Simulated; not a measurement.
```
CELL_PARAMETERS angstrom
3.79826 0.00000 0.00000
0.00000 3.79826 0.00000
0.00000 0.00000 13.13343
ATOMIC_POSITIONS crystal
Ba 0.50000 0.50000 0.36681
Ba 0.00000 0.00000 0.86681
Bi 0.00000 0.00000 0.15902
Bi 0.50000 0.50000 0.65902
Cl 0.00000 0.00000 0.49685
Cl 0.50000 0.50000 0.99685
O 0.00000 0.50000 0.23866
O 0.50000 0.00000 0.73866
O 0.50000 0.00000 0.23866
O 0.00000 0.50000 0.73866
```

Space group I4mm; a structure from a database of computed crystals, not necessarily the ambient phase; started from the database structure prototype, which need not be the ambient phase; changed on purpose from its base cell (biaxial xy strain -5.2%); not relaxed (largest force 0.4 eV/Å); computed pressure about 8 GPa in this cell.

Level of theory: DFT, HSE06, plane waves, PAW.

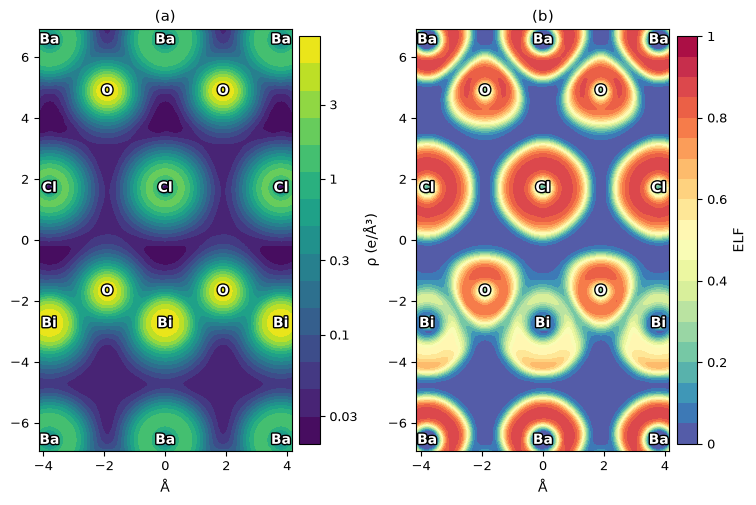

BaBiClO2. (a) valence electron density; (b) electron localisation function on the (100) plane of the conventional cell.

In a PAW calculation such maps are meaningful between the atoms, not at the nuclei.

What does the map show?

Answer. Atoms in the plane: Ba, Bi, Cl and O.
Bi–O (2.17 Å): ρ at the midpoint is about 0.63 e/Å³; the ELF peaks at about 0.80 in the valence shell of O, 0.6 Å from its nucleus, and drops to about 0.25 between the two atoms (no shared electron pair shows on this line).
Ba–O (2.54 Å): ρ is about 0.35 e/Å³ halfway; the ELF is about 0.20 at the midpoint: a closed-shell, largely ionic contact.
Between the atoms the lowest density in this plane is 0.02 e/Å³.
The features right at Ba and Bi lie inside the PAW spheres, where the map follows smoothed inner orbitals and isn't to be read closely.

Timing: the HSE06 single point behind this (5 atoms in its input) needed 7.1 min of wall time on 4 threads of Intel Xeon Platinum 8259CL (Skylake/Cascade Lake), with a peak memory of 3.5 GiB. Launch command: `dft run input.yaml --threads 4 --pin off --max-ram 4608MiB --backend cpu --events-out ev --progress --plain --runs-dir out`. The host was shared, and the program was a development build.
